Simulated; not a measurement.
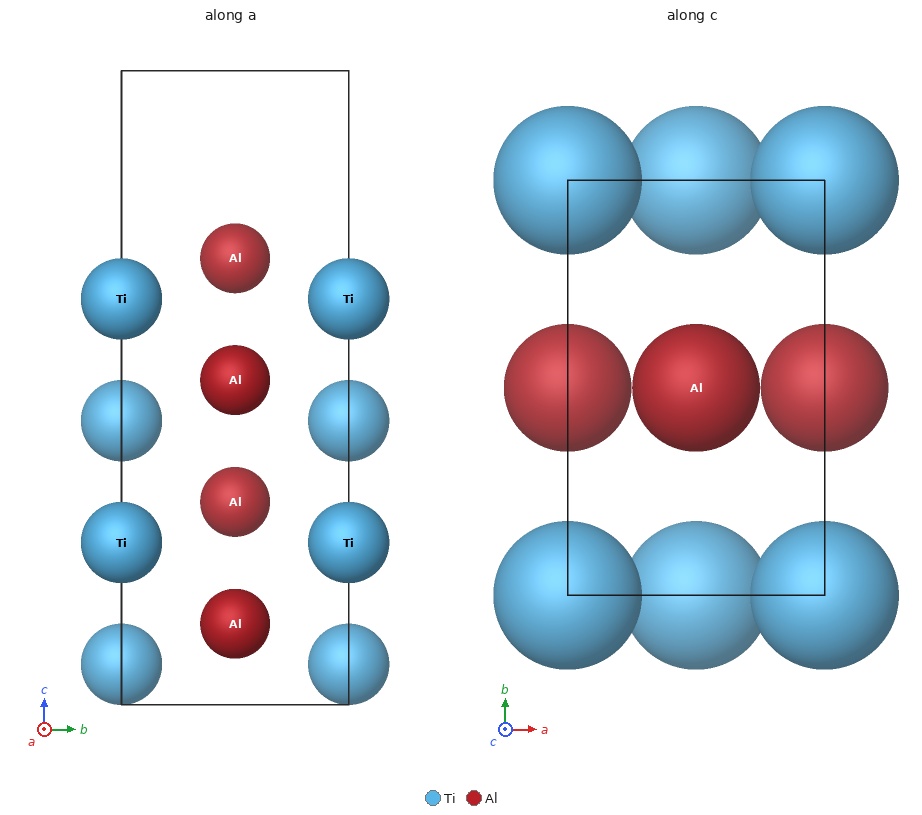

Crystal structure, spheres-only style, seen along the a axis and along the c axis. One conventional unit cell is framed, with atoms on its boundary repeated.

TiAl, space group Pmm2 (No. 25), a = 2.87 Å, b = 4.63 Å, c = 12.94 Å, α = 90.00°, β = 90.00°, γ = 90.00°.

Method used: DFT r2SCAN, scalar-relativistic, plane waves, PAW. It ran with E_cut = 500 eV, k-points about 0.11 Å⁻¹ apart, Gaussian smearing of 0.15 eV, no spin polarisation.

How large a gap does the method give, if there is one?

Answer. No gap: in this calculation bands cross the Fermi level.

Would the cell expand or shrink if it could?

Answer. The computed pressure is -2.9 GPa (stretched: it would shrink). The stress isn't hydrostatic: its largest component is 3.5 GPa in size.

Its origin is a structure listed in the Materials Project. The crystal was then opened or pressed together across a cut. It was run through an electronic-structure code as a DFT input.

At this level of theory the run's own cell isn't at rest (force components up to 0.9 eV/Å), so its distances can differ from those at equilibrium, the more so the softer the solid.

The r2SCAN single point behind this (8 atoms in its input) needed 62 s of wall time on 2 threads of AMD EPYC 9R45 (Zen 5), with a peak memory of 2.1 GiB. Launch command: `dft run input.yaml --threads 2 --pin off --max-ram 5120MiB --backend cpu --events-out ev --progress --plain --runs-dir out`. The host was shared with other jobs. The program was a development build.
